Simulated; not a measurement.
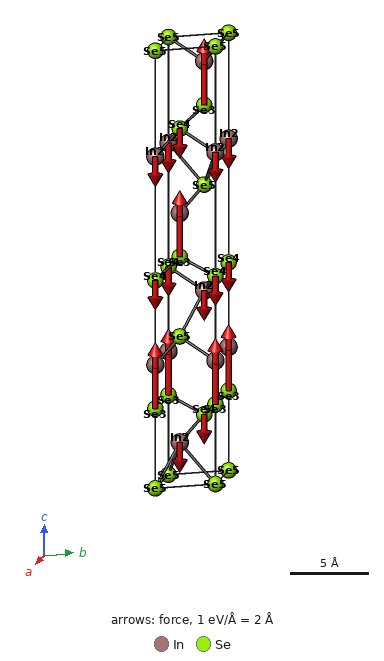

Starting geometry of crystalline In2Se3 (set up in R3m) (coarse preliminary run) with the computed forces as red arrows. Style: ball-and-stick. Shown: the conventional cell (3 times the calculation's cell), slightly off an axis. Lengths and directions refer to the drawn axes.

All numbers below come from an electronic-structure code, DFT PBE+D3(BJ), scalar-relativistic, plane waves, PAW. (plane-wave cutoff 420 eV; k-point mesh 6 × 6 × 6; occupations gaussian; smearing width 0.1 eV; no spin polarisation; cell and atoms relaxed; force threshold 0.05 eV/Å; at most 80 steps)

Q: Is this structure relaxed? If not, where do the atoms go?

A: It isn't relaxed: the largest force vector, on a Se atom, is 2.20 eV/Å. The atoms end up moving mostly along the starting forces (cosine between the two patterns 0.92). After 6 accepted moves (7 points after the start) the energy has fallen by 271 meV per atom. Largest force component: 2.2 eV/Å at the start, 0.032 eV/Å at the end. The pressure goes from 3.50 to −0.04 GPa. The SCF was repeated once at an unchanged geometry on a basis and grid sized afresh for the cell, which shifted the energy by less than 0.05 meV per atom at most. The atom that moves furthest relative to the cell is a Se atom (0.58 Å along +c). Largest moves by element: Se 0.58 Å, In 0.36 Å. The drawn cell changes at constant volume: a = b 4.050 → 4.044 Å (−0.1 %), c 28.770 → 28.849 Å (+0.3 %). Some distances before and after: Se–Se 2.610 → 3.243 Å, In–Se 2.877 → 2.463 Å, In–Se 3.517 → 3.166 Å, In–Se 2.750 → 2.675 Å. Bond angles that change, for instance: In–Se–In 94.8° → 98.2°, Se–In–Se 94.8° → 98.2°. The space group stays R3m (No. 160). Cost: 2.3 min on 1 thread of Intel(R) Xeon(R) Platinum 8375C CPU @ 2.90GHz (Ice Lake), on a shared host, peak memory 0.53 GiB.
